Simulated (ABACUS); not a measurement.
# Electronic-structure run, with input and output: GeSe₂ (part 2 of 2)

Continued. System: GeSe₂ (I-42d, 6 atoms in the cell). Method: Kohn-Sham DFT of a periodic cell, LDA, PseudoDojo NC SR 0.4.1 LDA standard, no spin polarisation (ABACUS 3.10.1); cutoff 1183.69 eV, fermi-dirac of 0.05 eV. The structure derives from a Materials Project entry. It belongs to a series of runs on one base structure; here: bands on the converged density.

Geometry of the input (Å; fractional positions):
```
-2.9683  2.9683  4.7857
2.9683  -2.9683  4.7857
2.9683  2.9683  -4.7857
Se 0.1130  0.1250  0.4880
Se 0.8750  0.3630  0.9880
Se 0.3750  0.8870  0.0120
Se 0.6370  0.6250  0.5120
Ge 0.0000  0.0000  0.0000
Ge 0.7500  0.2500  0.5000
```

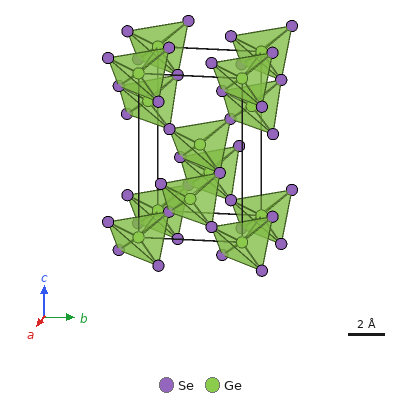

Fig. 1: The structure (polyhedral view of the cell 2 times as large as that of the calculation, set on its symmetry axes, seen slightly off an axis; polyhedra are completed across the faces of the cell). An atom can appear more than once, as a periodic image.

**Output, continued**
```
 STATE ENERGY(eV) AND OCCUPATIONS    NSPIN == 1
 1/17 kpoint (Cartesian) = 0.0000 0.0000 0.0000 (15607 pws)
       1       -41.5108      0.0294118
       2       -41.5106      0.0294118
       3       -41.5106      0.0294118
       4       -41.5104      0.0294118
       5       -41.5066      0.0294118
       6       -41.5063      0.0294118
       7       -41.5062      0.0294118
       8       -41.5062      0.0294118
       9       -41.3172      0.0294118
      10       -41.3170      0.0294118
      11       -41.3170      0.0294118
      12       -41.3169      0.0294118
      13       -41.2357      0.0294118
      14       -41.2356      0.0294118
      15       -41.2355      0.0294118
      16       -41.2355      0.0294118
      17       -41.2000      0.0294118
      18       -41.2000      0.0294118
      19       -41.1999      0.0294118
      20       -41.1999      0.0294118
      21       -19.0230      0.0294118
      22       -19.0110      0.0294118
      23       -19.0022      0.0294118
      24       -19.0022      0.0294118
      25       -18.9890      0.0294118
      26       -18.9890      0.0294118
      27       -18.9782      0.0294118
      28       -18.9729      0.0294118
      29       -18.9643      0.0294118
      30       -18.9602      0.0294118
      31       -8.35343      0.0294118
      32       -6.43322      0.0294118
      33       -6.43322      0.0294118
      34       -6.05535      0.0294118
      35       -3.26651      0.0294118
      36      -0.128261      0.0294118
      37        1.32854      0.0294118
      38        1.32854      0.0294118
      39        2.15614      0.0294118
      40        2.52632      0.0294118
      41        3.99869      0.0294118
      42        3.99869      0.0294118
      43        4.00958      0.0294118
      44        5.47267      0.0294118
      45        5.47267      0.0294118
      46        5.84364      0.0294117
      47        7.43116    9.40904e-10
      48        8.16645    3.86284e-16
      49        8.33537    1.31717e-17
      50        10.2054    7.52965e-34
      51        10.2054    7.52965e-34
      52        10.7123    2.97800e-38
      53        12.3430    2.04125e-52
      54        12.5498    3.26035e-54
      55        12.5498    3.26035e-54
      56        13.5511    6.55588e-63
      57        14.2581    4.73411e-69
      58        14.6163    3.66629e-72
      59        14.9674    3.26768e-75
      60        14.9674    3.26767e-75
      61        15.3189    2.89317e-78
      62        16.7739        0.00000

 2/17 kpoint (Cartesian) = 0.014037 0.014037 0.0000 (15587 pws)
       1       -41.5108      0.0294118
       2       -41.5106      0.0294118
       3       -41.5106      0.0294118
       4       -41.5104      0.0294118
       5       -41.5066      0.0294118
       6       -41.5063      0.0294118
       7       -41.5062      0.0294118
       8       -41.5062      0.0294118
       9       -41.3172      0.0294118
      10       -41.3170      0.0294118
      11       -41.3170      0.0294118
      12       -41.3169      0.0294118
      13       -41.2357      0.0294118
      14       -41.2356      0.0294118
      15       -41.2355      0.0294118
      16       -41.2355      0.0294118
      17       -41.2000      0.0294118
      18       -41.2000      0.0294118
      19       -41.1999      0.0294118
      20       -41.1999      0.0294118
      21       -19.0228      0.0294118
      22       -19.0114      0.0294118
      23       -19.0020      0.0294118
      24       -19.0019      0.0294118
      25       -18.9893      0.0294118
      26       -18.9892      0.0294118
      27       -18.9780      0.0294118
      28       -18.9730      0.0294118
      29       -18.9642      0.0294118
      30       -18.9603      0.0294118
      31       -8.32340      0.0294118
      32       -6.47952      0.0294118
      33       -6.44347      0.0294118
      34       -6.07023      0.0294118
      35       -3.21120      0.0294118
      36      -0.219511      0.0294118
      37        1.34825      0.0294118
      38        1.41380      0.0294118
      39        2.21568      0.0294118
      40        2.50905      0.0294118
      41        3.98954      0.0294118
      42        4.03902      0.0294118
      43        4.07048      0.0294118
      44        5.23816      0.0294118
      45        5.44760      0.0294118
      46        5.76593      0.0294118
      47        7.64345    1.34789e-11
      48        8.21950    1.33703e-16
      49        8.47176    8.61071e-19
      50        10.0962    6.68451e-33
      51        10.2215    5.45466e-34
      52        10.7877    6.59209e-39
      53        12.1352    1.30215e-50
      54        12.3493    1.79963e-52
      55        12.9186    2.04125e-57
      56        13.4071    1.16676e-61
      57        14.2380    7.08233e-69
      58        14.4704    6.79042e-71
      59        14.9622    3.62913e-75
      60        15.0366    8.19225e-76
      61        15.3048    3.83399e-78
      62        16.3531    3.01154e-87

 3/17 kpoint (Cartesian) = 0.028074 0.028074 0.0000 (15567 pws)
       1       -41.5108      0.0294118
       2       -41.5106      0.0294118
       3       -41.5106      0.0294118
       4       -41.5104      0.0294118
       5       -41.5066      0.0294118
       6       -41.5063      0.0294118
       7       -41.5062      0.0294118
       8       -41.5062      0.0294118
       9       -41.3172      0.0294118
      10       -41.3170      0.0294118
      11       -41.3170      0.0294118
      12       -41.3170      0.0294118
      13       -41.2356      0.0294118
      14       -41.2356      0.0294118
      15       -41.2355      0.0294118
      16       -41.2355      0.0294118
      17       -41.2000      0.0294118
      18       -41.2000      0.0294118
      19       -41.1999      0.0294118
      20       -41.1999      0.0294118
      21       -19.0224      0.0294118
      22       -19.0124      0.0294118
      23       -19.0013      0.0294118
      24       -19.0010      0.0294118
      25       -18.9901      0.0294118
      26       -18.9898      0.0294118
      27       -18.9774      0.0294118
      28       -18.9731      0.0294118
      29       -18.9640      0.0294118
      30       -18.9605      0.0294118
      31       -8.23501      0.0294118
      32       -6.60456      0.0294118
      33       -6.46941      0.0294118
      34       -6.11728      0.0294118
      35       -3.05617      0.0294118
      36      -0.454915      0.0294118
      37        1.42220      0.0294118
      38        1.63847      0.0294118
      39        2.36837      0.0294118
      40        2.43654      0.0294118
      41        4.01694      0.0294118
      42        4.05338      0.0294118
      43        4.23512      0.0294118
      44        4.91280      0.0294118
      45        5.38727      0.0294118
      46        5.53731      0.0294118
      47        7.95932    2.43205e-14
      48        8.25320    6.81399e-17
      49        8.87515    2.69894e-22
      50        9.99222    5.35125e-32
      51        10.2929    1.30945e-34
      52        10.7981    5.35382e-39
      53        11.8427    4.52087e-48
      54        12.0426    8.30775e-50
      55        13.0836    7.54171e-59
      56        13.4155    9.87345e-62
      57        14.1145    8.37586e-68
      58        14.3030    1.92802e-69
      59        14.7680    1.76570e-73
      60        14.9743    2.84793e-75
      61        15.6313    5.60095e-81
      62        15.6622    3.01543e-81

 4/17 kpoint (Cartesian) = 0.042111 0.042111 0.0000 (15588 pws)
       1       -41.5108      0.0294118
       2       -41.5106      0.0294118
       3       -41.5105      0.0294118
       4       -41.5104      0.0294118
       5       -41.5065      0.0294118
       6       -41.5063      0.0294118
       7       -41.5062      0.0294118
       8       -41.5062      0.0294118
       9       -41.3172      0.0294118
      10       -41.3170      0.0294118
      11       -41.3170      0.0294118
      12       -41.3170      0.0294118
      13       -41.2356      0.0294118
      14       -41.2356      0.0294118
      15       -41.2355      0.0294118
      16       -41.2355      0.0294118
      17       -41.2000      0.0294118
      18       -41.2000      0.0294118
      19       -41.1999      0.0294118
      20       -41.1999      0.0294118
      21       -19.0217      0.0294118
      22       -19.0138      0.0294118
      23       -19.0002      0.0294118
      24       -18.9998      0.0294118
      25       -18.9912      0.0294118
      26       -18.9909      0.0294118
      27       -18.9767      0.0294118
      28       -18.9732      0.0294118
      29       -18.9637      0.0294118
      30       -18.9608      0.0294118
      31       -8.09347      0.0294118
      32       -6.78171      0.0294118
      33       -6.49866      0.0294118
      34       -6.19550      0.0294118
      35       -2.82493      0.0294118
      36      -0.770702      0.0294118
      37        1.57326      0.0294118
      38        1.91414      0.0294118
      39        2.31475      0.0294118
      40        2.57230      0.0294118
      41        3.82613      0.0294118
      42        4.10423      0.0294118
      43        4.46451      0.0294118
      44        4.95863      0.0294118
      45        5.22312      0.0294118
      46        5.33957      0.0294118
      47        8.06257    3.08482e-15
      48        8.22436    1.21315e-16
      49        9.24409    1.68516e-25
      50        9.99920    4.65409e-32
      51        10.4685    3.90533e-36
      52        10.5927    3.25930e-37
      53        11.2740    3.93501e-43
      54        12.1368    1.26073e-50
      55        12.8424    9.37494e-57
      56        13.5232    1.14399e-62
      57        13.9107    4.92806e-66
      58        14.3096    1.69250e-69
      59        14.6818    9.89729e-73
      60        15.0910    2.75824e-76
      61        15.2255    1.87351e-77
      62        15.7288    7.96673e-82

 5/17 kpoint (Cartesian) = 0.056149 0.056149 0.0000 (15596 pws)
       1       -41.5108      0.0294118
       2       -41.5107      0.0294118
       3       -41.5105      0.0294118
       4       -41.5104      0.0294118
       5       -41.5065      0.0294118
       6       -41.5063      0.0294118
       7       -41.5062      0.0294118
       8       -41.5062      0.0294118
       9       -41.3171      0.0294118
      10       -41.3170      0.0294118
      11       -41.3170      0.0294118
      12       -41.3170      0.0294118
      13       -41.2356      0.0294118
      14       -41.2356      0.0294118
      15       -41.2356      0.0294118
      16       -41.2355      0.0294118
      17       -41.2000      0.0294118
      18       -41.2000      0.0294118
      19       -41.1999      0.0294118
      20       -41.1999      0.0294118
      21       -19.0208      0.0294118
      22       -19.0153      0.0294118
      23       -18.9989      0.0294118
      24       -18.9984      0.0294118
      25       -18.9925      0.0294118
      26       -18.9922      0.0294118
      27       -18.9759      0.0294118
      28       -18.9735      0.0294118
      29       -18.9632      0.0294118
      30       -18.9612      0.0294118
      31       -7.90760      0.0294118
      32       -6.99009      0.0294118
      33       -6.51582      0.0294118
      34       -6.29298      0.0294118
      35       -2.53911      0.0294118
      36       -1.12466      0.0294118
      37        1.78549      0.0294118
      38        2.08502      0.0294118
      39        2.23143      0.0294118
      40        2.80343      0.0294118
      41        3.57737      0.0294118
      42        4.12942      0.0294118
      43        4.71513      0.0294118
      44        4.93304      0.0294118
      45        5.23591      0.0294118
      46        5.37703      0.0294118
      47        7.95532    2.63461e-14
      48        8.06453    2.96580e-15
      49        9.33974    2.48771e-26
      50        10.0125    3.56752e-32
      51        10.2330    4.33453e-34
      52        10.6392    1.28511e-37
      53        10.9886    1.18697e-40
      54        12.2519    1.26310e-51
      55        12.8604    6.54589e-57
      56        13.2697    1.82089e-60
      57        13.8425    1.92818e-65
      58        14.3443    8.45248e-70
      59        14.6507    1.84212e-72
      60        14.9635    3.53852e-75
      61        15.5094    6.41516e-80
      62        15.5897    1.28550e-80

 6/17 kpoint (Cartesian) = 0.070186 0.070186 0.0000 (15600 pws)
       1       -41.5108      0.0294118
       2       -41.5107      0.0294118
       3       -41.5105      0.0294118
       4       -41.5104      0.0294118
       5       -41.5064      0.0294118
       6       -41.5063      0.0294118
       7       -41.5062      0.0294118
       8       -41.5062      0.0294118
       9       -41.3171      0.0294118
      10       -41.3171      0.0294118
      11       -41.3171      0.0294118
      12       -41.3170      0.0294118
      13       -41.2356      0.0294118
      14       -41.2356      0.0294118
      15       -41.2356      0.0294118
      16       -41.2355      0.0294118
      17       -41.2001      0.0294118
      18       -41.2000      0.0294118
      19       -41.1999      0.0294118
      20       -41.1999      0.0294118
      21       -19.0196      0.0294118
      22       -19.0168      0.0294118
      23       -18.9973      0.0294118
      24       -18.9970      0.0294118
      25       -18.9939      0.0294118
      26       -18.9937      0.0294118
      27       -18.9751      0.0294118
      28       -18.9739      0.0294118
      29       -18.9627      0.0294118
      30       -18.9617      0.0294118
      31       -7.68974      0.0294118
      32       -7.21754      0.0294118
      33       -6.50723      0.0294118
      34       -6.38947      0.0294118
      35       -2.21379      0.0294118
      36       -1.49339      0.0294118
      37        1.93235      0.0294118
      38        2.07451      0.0294118
      39        2.35346      0.0294118
      40        2.89407      0.0294118
      41        3.54036      0.0294118
      42        3.99359      0.0294118
      43        4.85779      0.0294118
      44        4.91340      0.0294118
      45        5.47175      0.0294118
      46        5.49209      0.0294118
      47        7.75498    1.44849e-12
      48        7.79052    7.11483e-13
      49        9.35839    1.71347e-26
      50        9.80236    2.38544e-30
      51        10.0942    6.95830e-33
      52        10.4589    4.72911e-36
      53        11.2444    7.10792e-43
      54        12.0853    3.53144e-50
      55        13.0844    7.40993e-59
      56        13.2629    2.08623e-60
      57        13.7424    1.42927e-64
      58        14.3173    1.44841e-69
      59        14.5256    2.24935e-71
      60        14.8591    2.85129e-74
      61        15.5009    7.59658e-80
      62        15.9582    8.10321e-84

[... levels at 11 further k points ...]

 --------------------------------------------
 !FINAL_ETOT_IS -18045.88966936853 eV
 --------------------------------------------

 Output bands in file: OUT.GeSe2/BANDS_1.dat
```

**Standard output**
```
ABACUS v3.10.1

               Atomic-orbital Based Ab-initio Computation at UStc

 dft_functional readin is: pz
 dft_functional in pseudopot file is: SLAPWNOGXNOGC
 Please make sure this is what you need
 dft_functional readin is: pz
 dft_functional in pseudopot file is: SLA PW NOGXNOGC
 Please make sure this is what you need

%%%%%%%%%%%%%%%%%%%%%%%%%%%%%%%%%%%%%%%%%%%%%%%%%%%%%%%%%%%%%%%%%%%%%%%%%%%%%%%%%%%%%%%%%%%%%%%%%%%%%%%%%
 Warning: the number of valence electrons in pseudopotential > 6 for Se: [Ar] 3d10 4s2 4p4
 Warning: the number of valence electrons in pseudopotential > 4 for Ge: [Ar] 3d10 4s2 4p2
 Pseudopotentials with additional electrons can yield (more) accurate outcomes, but may be less efficient.
 If you're confident that your chosen pseudopotential is appropriate, you can safely ignore this warning.
%%%%%%%%%%%%%%%%%%%%%%%%%%%%%%%%%%%%%%%%%%%%%%%%%%%%%%%%%%%%%%%%%%%%%%%%%%%%%%%%%%%%%%%%%%%%%%%%%%%%%%%%%

 UNIFORM GRID DIM        : 72 * 72 * 72
 UNIFORM GRID DIM(BIG)   : 72 * 72 * 72
 ---------------------------------------------------------
 ---------------------------------------------------------
 SPIN    KPOINTS         PROCESSORS  THREADS
 1       68              4           4
 ---------------------------------------------------------
 Use plane wave basis
 ---------------------------------------------------------
 ELEMENT NATOM       XC
 Se      4
 Ge      2
 ---------------------------------------------------------
 Initial plane wave basis and FFT box
 ---------------------------------------------------------
 -------------------------------------------
 NONSELF-CONSISTENT :
 -------------------------------------------
 START CHARGE      : file
 ITER       ETOT/eV          EDIFF/eV         DRHO     TIME/s
 DA1     -1.80458897e+04   0.00000000e+00   0.0000e+00 164.33
```
